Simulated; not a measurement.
# Run report: Li₃Sb, molecular dynamics (part 2 of 2)

The same run, continued: Li₃Sb (P6₃/mmc, 16 atoms in the cell); DFT PBE, scalar-relativistic, plane waves, PAW, no spin polarisation; cutoff 420 eV, 2×2×2 k-mesh, Fermi–Dirac smearing of 0.0689 eV. The structure derives from an entry of the Crystallography Open Database. Some settings of this run were made unusual or wrong on purpose.

Geometry of the input (Å; fractional positions):
```
2.3661  4.0981  0.0000
-7.0982  4.0981  0.0000
0.0000  0.0000  8.3640
Li 0.0000  0.0000  0.2500
Li 0.5000  0.5000  0.2500
Li 0.0000  0.0000  0.7500
Li 0.5000  0.5000  0.7500
Li 0.5000  0.1667  0.5830
Li 1.0000  0.6667  0.5830
Li 0.5000  0.8333  0.0830
Li 0.0000  0.3333  0.0830
Li 0.5000  0.1667  0.9170
Li 1.0000  0.6667  0.9170
Li 0.5000  0.8333  0.4170
Li 0.0000  0.3333  0.4170
Sb 0.5000  0.1667  0.2500
Sb 1.0000  0.6667  0.2500
Sb 0.5000  0.8333  0.7500
Sb 0.0000  0.3333  0.7500
```

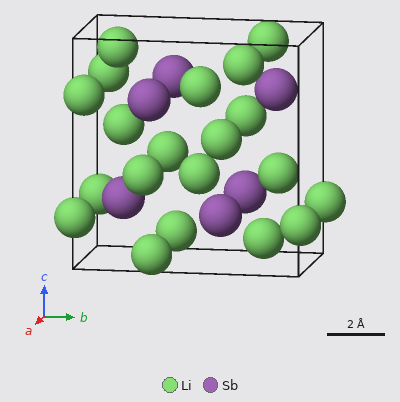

Fig. 1: The geometry at step 18 of the log (spheres-only view of the cell of the calculation, seen slightly off an axis).

Output, continued
```
--- Forces (eV/Å), atoms counted from 1 ---
  atom   1  Li     0.52759694     0.52128706    -0.04450182
  atom   2  Li    -0.92967735     0.23613465     0.19964573
  atom   3  Li     0.19688536     0.29362623     0.43183062
  atom   4  Li     0.34065354     0.75544420    -0.18088972
  atom   5  Li    -0.05051352    -0.05888197     0.00622056
  atom   6  Li     0.28008360     0.08067730     0.29042463
  atom   7  Li     0.20020164    -0.12902168    -0.25599323
  atom   8  Li     0.33855985     0.33363565     0.02196560
  atom   9  Li     0.53154839    -0.11223565    -0.26629612
  atom  10  Li    -0.50918267     0.26231449    -0.26065801
  atom  11  Li    -0.04548175    -0.17296528    -0.56645336
  atom  12  Li    -0.07111531     0.03241882    -0.34109429
  atom  13  Sb    -0.63659263    -0.21359788     0.37069303
  atom  14  Sb     0.48239483    -0.43898329    -0.03647938
  atom  15  Sb    -0.40995975     0.21164229     0.47396359
  atom  16  Sb    -0.24539649    -1.60146843     0.15758993
  max |Σ_I F_I| component: 3.22e-5 eV/Å
--- Stress (GPa, compression-positive) ---
        0.468427      -0.412293       0.073890
       -0.412293      -0.548467      -0.090664
        0.073890      -0.090663      -0.262337
  P = ⅓ Tr σ = -0.1141 GPa (-1.141 kbar)
--- MD trajectory: 30 steps, t = 0.0 → 180.0 fs ---
  final state: T = 432.0 K   F+E_penalty+E_count = -28403.72738600 eV   E_kin = 0.893497 eV
```

File md.tsv
```
# step	time_fs	lagrangian_ev	e_kin_ev	conserved_ev	temperature_k	n_scf	instantaneous_pressure_gpa	pulay_correction_pressure_gpa	volume_ang3	basis_selection	selection_volumetric_strain	selection_max_deviatoric_strain	pulay_correction_read	pulay_correction_kernel_widenings	a_ang	b_ang	c_ang	alpha_deg	beta_deg	gamma_deg	quantum_kinetic_energy_ev	gyration_radius_ang	target_temperature_k	e_deformation_potential
0	0.000000	-2.8405000839e4	1.5511199872e0	nan	750.0000	7	-3.7375663509e-1	1.1514967397e-2	nan	nan	nan	nan	nan	nan	nan	nan	nan	nan	nan	nan	nan	nan	nan	0.0000000000e0
1	6.000000	-2.8404872953e4	1.2455092213e0	nan	602.2306	7	-3.3544267490e-1	1.1528614116e-2	nan	nan	nan	nan	nan	nan	nan	nan	nan	nan	nan	nan	nan	nan	nan	0.0000000000e0
2	12.000000	-2.8404530030e4	1.0401077300e0	nan	502.9145	7	-3.2391862567e-2	1.1560272044e-2	nan	nan	nan	nan	nan	nan	nan	nan	nan	nan	nan	nan	nan	nan	nan	0.0000000000e0
3	18.000000	-2.8404125815e4	6.4986810959e-1	nan	314.2253	7	2.6335427507e-1	1.1598032942e-2	nan	nan	nan	nan	nan	nan	nan	nan	nan	nan	nan	nan	nan	nan	nan	0.0000000000e0
4	24.000000	-2.8403880044e4	4.7413826646e-1	nan	229.2561	7	4.6713882386e-1	1.1621355946e-2	nan	nan	nan	nan	nan	nan	nan	nan	nan	nan	nan	nan	nan	nan	nan	0.0000000000e0
5	30.000000	-2.8403867746e4	5.6721306131e-1	nan	274.2598	6	5.2970573159e-1	1.1622584282e-2	nan	nan	nan	nan	nan	nan	nan	nan	nan	nan	nan	nan	nan	nan	nan	0.0000000000e0
6	36.000000	-2.8403998727e4	8.8508333564e-1	nan	427.9569	6	5.1694866047e-1	1.1613401172e-2	nan	nan	nan	nan	nan	nan	nan	nan	nan	nan	nan	nan	nan	nan	nan	0.0000000000e0
7	42.000000	-2.8404090498e4	9.6389180563e-1	nan	466.0625	6	4.4842056072e-1	1.1605522950e-2	nan	nan	nan	nan	nan	nan	nan	nan	nan	nan	nan	nan	nan	nan	nan	0.0000000000e0
8	48.000000	-2.8404088365e4	9.6256982087e-1	nan	465.4233	6	4.1685036195e-1	1.1598625157e-2	nan	nan	nan	nan	nan	nan	nan	nan	nan	nan	nan	nan	nan	nan	nan	0.0000000000e0
9	54.000000	-2.8404056643e4	8.6483082558e-1	nan	418.1644	6	3.5756604654e-1	1.1601328144e-2	nan	nan	nan	nan	nan	nan	nan	nan	nan	nan	nan	nan	nan	nan	nan	0.0000000000e0
10	60.000000	-2.8404093923e4	9.0306537314e-1	nan	436.6516	7	2.6414562226e-1	1.1603036905e-2	nan	nan	nan	nan	nan	nan	nan	nan	nan	nan	nan	nan	nan	nan	nan	0.0000000000e0
11	66.000000	-2.8404166557e4	9.1820688866e-1	nan	443.9729	6	1.2406193960e-1	1.1590697157e-2	nan	nan	nan	nan	nan	nan	nan	nan	nan	nan	nan	nan	nan	nan	nan	0.0000000000e0
12	72.000000	-2.8404232853e4	1.1256038563e0	nan	544.2538	6	4.2299984521e-2	1.1585830826e-2	nan	nan	nan	nan	nan	nan	nan	nan	nan	nan	nan	nan	nan	nan	nan	0.0000000000e0
13	78.000000	-2.8404277109e4	1.1701193777e0	nan	565.7780	6	-7.3407231863e-2	1.1595502562e-2	nan	nan	nan	nan	nan	nan	nan	nan	nan	nan	nan	nan	nan	nan	nan	0.0000000000e0
14	84.000000	-2.8404296544e4	1.2913864014e0	nan	624.4132	5	-1.3718643561e-1	1.1596472590e-2	nan	nan	nan	nan	nan	nan	nan	nan	nan	nan	nan	nan	nan	nan	nan	0.0000000000e0
15	90.000000	-2.8404249415e4	1.1573438360e0	nan	559.6007	6	-2.2696236347e-1	1.1593998177e-2	nan	nan	nan	nan	nan	nan	nan	nan	nan	nan	nan	nan	nan	nan	nan	0.0000000000e0
16	96.000000	-2.8404110464e4	8.9185719218e-1	nan	431.2322	6	-2.4541697342e-1	1.1612768119e-2	nan	nan	nan	nan	nan	nan	nan	nan	nan	nan	nan	nan	nan	nan	nan	0.0000000000e0
17	102.000000	-2.8403931367e4	9.5730232542e-1	nan	462.8763	6	-7.0608005989e-2	1.1638990219e-2	nan	nan	nan	nan	nan	nan	nan	nan	nan	nan	nan	nan	nan	nan	nan	0.0000000000e0
18	108.000000	-2.8403818512e4	8.9792806888e-1	nan	434.1676	6	4.0881687946e-2	1.1648391840e-2	nan	nan	nan	nan	nan	nan	nan	nan	nan	nan	nan	nan	nan	nan	nan	0.0000000000e0
19	114.000000	-2.8403806788e4	9.1574593447e-1	nan	442.7829	5	9.9268100206e-2	1.1636143128e-2	nan	nan	nan	nan	nan	nan	nan	nan	nan	nan	nan	nan	nan	nan	nan	0.0000000000e0
20	120.000000	-2.8403843482e4	9.9303593740e-1	nan	480.1543	7	1.2473083563e-1	1.1617663158e-2	nan	nan	nan	nan	nan	nan	nan	nan	nan	nan	nan	nan	nan	nan	nan	0.0000000000e0
21	126.000000	-2.8403914025e4	1.0146866854e0	nan	490.6229	5	9.6267512114e-2	1.1609334378e-2	nan	nan	nan	nan	nan	nan	nan	nan	nan	nan	nan	nan	nan	nan	nan	0.0000000000e0
22	132.000000	-2.8403990672e4	1.0264160192e0	nan	496.2943	6	5.4570440718e-2	1.1616779350e-2	nan	nan	nan	nan	nan	nan	nan	nan	nan	nan	nan	nan	nan	nan	nan	0.0000000000e0
23	138.000000	-2.8404059866e4	1.1715299774e0	nan	566.4600	5	4.9131368256e-2	1.1621288413e-2	nan	nan	nan	nan	nan	nan	nan	nan	nan	nan	nan	nan	nan	nan	nan	0.0000000000e0
24	144.000000	-2.8404082477e4	1.2000384679e0	nan	580.2445	6	3.5966646048e-2	1.1603595876e-2	nan	nan	nan	nan	nan	nan	nan	nan	nan	nan	nan	nan	nan	nan	nan	0.0000000000e0
25	150.000000	-2.8404102066e4	1.3565004578e0	nan	655.8973	6	7.1828525069e-2	1.1580558165e-2	nan	nan	nan	nan	nan	nan	nan	nan	nan	nan	nan	nan	nan	nan	nan	0.0000000000e0
26	156.000000	-2.8404085216e4	1.2773033294e0	nan	617.6037	5	5.9647686394e-2	1.1580182301e-2	nan	nan	nan	nan	nan	nan	nan	nan	nan	nan	nan	nan	nan	nan	nan	0.0000000000e0
27	162.000000	-2.8404015658e4	1.1178049050e0	nan	540.4828	6	5.5627580603e-2	1.1587335584e-2	nan	nan	nan	nan	nan	nan	nan	nan	nan	nan	nan	nan	nan	nan	nan	0.0000000000e0
28	168.000000	-2.8403916828e4	1.0383913284e0	nan	502.0846	6	1.1292643174e-1	1.1587330122e-2	nan	nan	nan	nan	nan	nan	nan	nan	nan	nan	nan	nan	nan	nan	nan	0.0000000000e0
29	174.000000	-2.8403794922e4	8.2731353765e-1	nan	400.0240	5	1.3774225621e-1	1.1586750140e-2	nan	nan	nan	nan	nan	nan	nan	nan	nan	nan	nan	nan	nan	nan	nan	0.0000000000e0
30	180.000000	-2.8403727386e4	8.9349708371e-1	nan	432.0251	7	1.8006026777e-1	1.1590108715e-2	nan	nan	nan	nan	nan	nan	nan	nan	nan	nan	nan	nan	nan	nan	nan	0.0000000000e0
```

Trajectory as extended XYZ (Å, eV, eV/Å), 6 of the 31 frames kept, from step=0 to step=30
```
16
Lattice="2.3661 4.0981 0.0000 -7.0982 4.0981 0.0000 0.0000 0.0000 8.3640" Properties=species:S:1:pos:R:3:forces:R:3 step=0 time_fs=0.0 energy=-28405.00084 temperature=750.0 pressure_GPa=-0.37
Li    0.0000    0.0000    2.0910    0.0543  -0.0314   0.0000
Li   -2.3661    4.0981    2.0910    0.0543  -0.0314   0.0000
Li    0.0000    0.0000    6.2730   -0.0543   0.0314   0.0000
Li   -2.3661    4.0981    6.2730   -0.0543   0.0314   0.0000
Li    0.0000    2.7321    4.8762   -0.0042   0.0024   0.1287
Li   -2.3661    6.8302    4.8762   -0.0042   0.0024   0.1287
Li   -4.7321    5.4642    0.6942    0.0042  -0.0024   0.1287
Li   -2.3661    1.3660    0.6942    0.0042  -0.0024   0.1287
Li    0.0000    2.7321    7.6698   -0.0042   0.0024  -0.1287
Li   -2.3661    6.8302    7.6698   -0.0042   0.0024  -0.1287
Li   -4.7321    5.4642    3.4878    0.0042  -0.0024  -0.1287
Li   -2.3661    1.3660    3.4878    0.0042  -0.0024  -0.1287
Sb    0.0000    2.7321    2.0910   -0.0426   0.0246   0.0000
Sb   -2.3661    6.8302    2.0910   -0.0426   0.0246   0.0000
Sb   -4.7321    5.4642    6.2730    0.0426  -0.0246   0.0000
Sb   -2.3661    1.3660    6.2730    0.0426  -0.0246   0.0000
16
Lattice="2.3661 4.0981 0.0000 -7.0982 4.0981 0.0000 0.0000 0.0000 8.3640" Properties=species:S:1:pos:R:3:forces:R:3 step=6 time_fs=36.0 energy=-28403.99873 temperature=428.0 pressure_GPa=0.52
Li    0.0619   -0.0226    2.1531   -0.2180  -0.1158  -0.1552
Li   -2.2626    4.1154    2.3365   -0.0918   0.3905   0.0751
Li   -0.0948   -0.0607    6.1684    0.3176   0.0314   0.1032
Li   -2.3389    4.1088    6.4142   -0.1139   0.2579  -0.2323
Li   -0.1738    2.4606    5.0014    0.3297   0.3244  -0.0634
Li   -2.0730    6.7417    4.7994   -0.4512   0.1683   0.2516
Li   -4.4917    5.1598    0.5539   -0.0747   0.2783   0.2235
Li   -2.2644    1.9399    0.7463   -0.0909  -0.4890  -0.2438
Li    0.0139    3.1940    7.8675    0.2073  -0.3320  -0.3061
Li   -1.8790    6.8130    7.4678   -1.2109   0.2688   0.3937
Li   -4.7745    5.3590    3.3108    0.0455   0.1886   0.3378
Li   -2.2261    1.5743    3.2900   -0.2647  -0.5214   0.3873
Sb   -0.0723    2.7182    2.1165    0.8513   0.0828   0.3803
Sb   -2.2807    6.8367    2.1269   -0.0509   0.0085  -0.5238
Sb   -4.7335    5.4596    6.2765    0.0902  -0.2779  -0.3991
Sb   -2.4114    1.3953    6.2830    0.7254  -0.2634  -0.2288
16
Lattice="2.3661 4.0981 0.0000 -7.0982 4.0981 0.0000 0.0000 0.0000 8.3640" Properties=species:S:1:pos:R:3:forces:R:3 step=12 time_fs=72.0 energy=-28404.23285 temperature=544.3 pressure_GPa=0.04
Li   -0.0422   -0.2338    2.0398    0.0350   0.4140  -0.0239
Li   -2.1419    4.1919    2.8072   -0.3906  -0.1388  -0.1175
Li    0.1758    0.0363    6.1418   -1.0130  -0.0683   0.0341
Li   -2.4349    4.3219    6.3482    0.2611  -0.5378   0.0137
Li    0.1163    2.7127    4.8793   -0.2500   0.1342   0.2153
Li   -2.4518    6.7697    4.9848    0.3441   0.0908  -0.0638
Li   -4.2570    5.3716    0.7998   -0.5208  -0.3159   0.0544
Li   -2.3012    1.8367    0.7595   -0.1736  -0.1877  -0.1869
Li    0.1004    3.1801    7.6915   -0.0415  -0.3414   0.0730
Li   -2.5943    6.8544    7.8154    0.3319   0.1720  -0.4823
Li   -4.6162    5.4903    3.6216   -0.2625  -0.1144  -0.5024
Li   -2.1965    1.2962    3.4411    0.0056   0.0272   0.1306
Sb   -0.1060    2.6538    2.1424    0.7787  -0.0856  -0.0572
Sb   -2.2960    6.8222    2.1238    0.1503   0.2390   0.4231
Sb   -4.7934    5.4332    6.2773    0.5163   0.6010   0.5049
Sb   -2.3876    1.4771    6.2560    0.2291   0.1118  -0.0151
16
Lattice="2.3661 4.0981 0.0000 -7.0982 4.0981 0.0000 0.0000 0.0000 8.3640" Properties=species:S:1:pos:R:3:forces:R:3 step=18 time_fs=108.0 energy=-28403.81851 temperature=434.2 pressure_GPa=0.04
Li   -0.0838   -0.0187    1.8587    0.1377  -0.3409   0.0597
Li   -2.4759    3.9257    3.1369    0.2571   0.3143  -0.4238
Li   -0.3827    0.1265    6.3050    1.2252  -0.3624  -0.1493
Li   -2.4765    4.0433    6.3109    0.1210   1.0630   0.3527
Li    0.1135    3.1729    4.9498   -0.2665  -0.7012  -0.0805
Li   -2.2446    6.9689    4.9226   -0.3217  -0.2450   0.0022
Li   -4.4927    5.1124    0.8753    0.1697   0.2349  -0.3658
Li   -2.4657    1.4775    0.6360   -0.1197   0.0480   0.3261
Li    0.1502    2.6336    7.6591   -0.2450   0.0178   0.2738
Li   -3.0326    7.1216    7.6052    0.4084  -0.4057   0.2762
Li   -4.9742    5.3556    3.2537    0.0516   0.1781   0.6238
Li   -2.2145    1.2709    3.4937    0.0047   0.0359  -0.2636
Sb   -0.0572    2.6435    2.1929   -0.0280   0.3854  -0.2235
Sb   -2.2973    6.7353    2.1199   -0.4663  -0.1791   0.0154
Sb   -4.8630    5.3964    6.2983   -0.1357   0.4865  -0.1042
Sb   -2.3282    1.5966    6.2699   -0.7925  -0.5297  -0.3192
16
Lattice="2.3661 4.0981 0.0000 -7.0982 4.0981 0.0000 0.0000 0.0000 8.3640" Properties=species:S:1:pos:R:3:forces:R:3 step=24 time_fs=144.0 energy=-28404.08248 temperature=580.2 pressure_GPa=0.04
Li    0.0887   -0.1270    1.9377   -0.3225   0.0063   0.0132
Li   -2.5120    4.1904    2.6990    0.4616  -0.3689  -0.0998
Li   -0.0219    0.0615    5.9807   -0.6734  -0.1905  -0.0892
Li   -2.3325    4.6125    6.5877   -0.0105  -1.0334  -0.0413
Li   -0.1575    2.9119    5.1645    0.1281   0.1643  -0.3526
Li   -2.4738    6.7559    4.9396    0.2022   0.1383  -0.2502
Li   -4.7000    5.1584    0.5400    0.1018   0.1924   0.6252
Li   -2.6280    1.1517    0.7205    0.0622   0.0275  -0.1231
Li   -0.1864    2.2896    7.8204    0.1818   0.2297   0.0247
Li   -2.7591    6.9007    7.5584    0.2741   0.1836   0.2868
Li   -4.9280    5.3206    3.3430    0.0062   0.1896   0.1975
Li   -2.2051    1.5995    3.2773   -0.0899  -0.4704   0.4290
Sb    0.0569    2.6349    2.1854   -0.2070   0.3214  -0.0950
Sb   -2.3370    6.7279    2.1007   -0.1888   0.2561  -0.2877
Sb   -4.8855    5.3838    6.2628    0.2784   0.5342  -0.2250
Sb   -2.3651    1.6849    6.2373   -0.2044  -0.1802  -0.0126
16
Lattice="2.3661 4.0981 0.0000 -7.0982 4.0981 0.0000 0.0000 0.0000 8.3640" Properties=species:S:1:pos:R:3:forces:R:3 step=30 time_fs=180.0 energy=-28403.72739 temperature=432.0 pressure_GPa=0.18
Li   -0.0528   -0.2540    1.9610    0.5276   0.5213  -0.0445
Li   -2.0821    3.8630    2.0794   -0.9297   0.2361   0.1996
Li   -0.1795   -0.0632    5.4260    0.1969   0.2936   0.4318
Li   -2.6118    4.1879    6.6752    0.3407   0.7554  -0.1809
Li   -0.1636    2.9276    5.0360   -0.0505  -0.0589   0.0062
Li   -2.5172    6.7325    4.8491    0.2801   0.0807   0.2904
Li   -4.7844    5.3868    0.8389    0.2002  -0.1290  -0.2560
Li   -2.7240    0.9155    0.5621    0.3386   0.3336   0.0220
Li   -0.3797    2.3020    7.8342    0.5315  -0.1122  -0.2663
Li   -2.2333    6.7807    7.7336   -0.5092   0.2623  -0.2607
Li   -4.6732    5.4310    3.6458   -0.0455  -0.1730  -0.5665
Li   -2.2873    1.3627    3.4866   -0.0711   0.0324  -0.3411
Sb    0.1505    2.5750    2.1321   -0.6366  -0.2136   0.3707
Sb   -2.3781    6.7788    2.0857    0.4824  -0.4390  -0.0365
Sb   -4.8735    5.4438    6.2321   -0.4100   0.2116   0.4740
Sb   -2.4182    1.7861    6.1520   -0.2454  -1.6015   0.1576
```

What the run reported

```tsv
quantity	value
outcome	finished
mean temperature over the second half	506 K
trajectory	30 steps, 180 fs
ensemble	nvt_langevin
temperature in the input	800.0 K
time step	6.0 fs
space group of the start (tolerance 0.01 Å)	P6₃/mmc (194)
electrons treated	96
potential energy (free energy of the electrons) (last step)	−28403.7274 eV
Fermi energy (last step)	4.528 eV
pressure (without the kinetic term) (last step)	−0.11 GPa
largest force (length of the vector) (last step)	1.628 eV/Å
wall time	71 s (CPU time 4.5 min)
peak memory	0.72 GiB
```

What went wrong

Some settings of this run were drawn to be unusual or wrong. It finished; results that depend on the unusual settings are not reference values. The k-point mesh is coarse (a preliminary or cheap run), so energies and forces are approximate. The program warns: the SCF threshold is looser than advised for the printed stress. So short a trajectory is not equilibrated. The logged temperature at the start can lie below the typed one, since it is counted over all degrees of freedom. The mean temperature stays far from the 800 K of the thermostat over the second half: the run isn't equilibrated.
